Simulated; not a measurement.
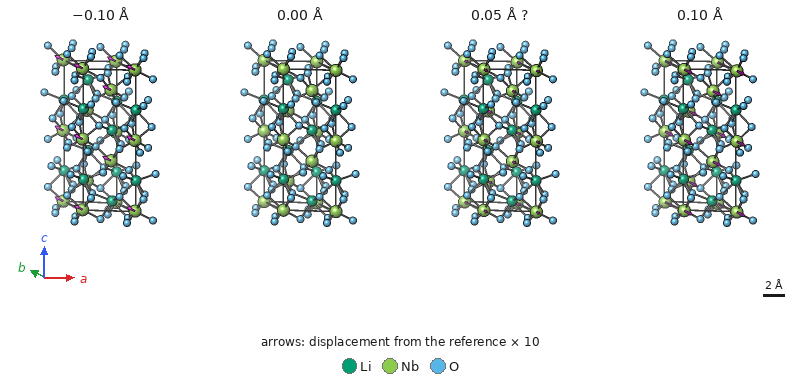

Energy scan for crystalline LiNbO₃ (R3c), in which the whole Nb sublattice is shifted rigidly, towards the nearest copy of atom 5 (O) at 1.884 Å, all else fixed. A ball-and-stick model of the conventional cell (3 times the calculation's cell), repeated 1 × 1 × 1 with one cell outlined, seen slightly off an axis. Purple arrows: displacements from the reference. Lengths and directions refer to the drawn axes.

All numbers below come from DFT PBE, scalar-relativistic, plane waves, PAW. Settings: plane-wave cutoff 420 eV; k-point mesh 6 × 6 × 6; occupations gaussian; smearing width 0.05 eV; no spin polarisation. Energies (free energies at the smearing named) are counted from the relaxed crystal.

| displacement (Å) | ΔE (meV/cell) |
| --- | --- |
| −0.100 | 111.5 |
| −0.075 | 66.6 |
| −0.050 | 31.4 |
| 0.000 | 0.0 |
| 0.025 | 9.5 |
| 0.050 | ? |
| 0.075 | 96.0 |
| 0.100 | 180.8 |

Estimate the missing energy from the other rows, and compare with the calculation.

A straight line between the two neighbours gives 52.8 meV/cell. A cubic through the four nearest rows (0.000, 0.025, 0.075, 0.100) gives, with Lagrange weights, (−0.1667)(0.0) + (0.6667)(9.5) + (0.6667)(96.0) + (−0.1667)(180.8) = 40.2 meV/cell. The calculation gives 40.2 meV/cell, so the cubic is right to the digits shown and the straight line 12.6 meV/cell too high, as the curve bends upwards here.

The whole profile:

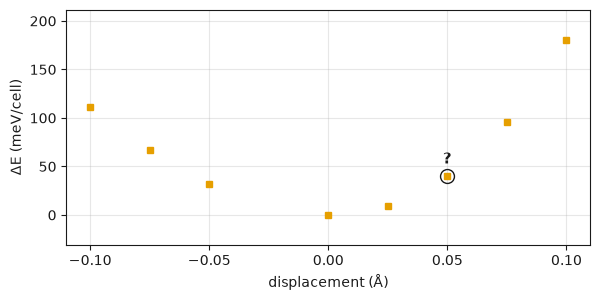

Timing: 8 of the runs behind this (PBE single point; inputs of 10 atoms) took 14 to 67 s of wall time each (median 47 s), on 2 threads of Intel Xeon at 2.5 GHz (Skylake/Cascade Lake). Launch command: `dft run input.yaml --threads 2 --pin off --max-ram 5120MiB --backend cpu --events-out ev --progress --plain --runs-dir out`. The hosts were shared with other jobs. The program was a development build.
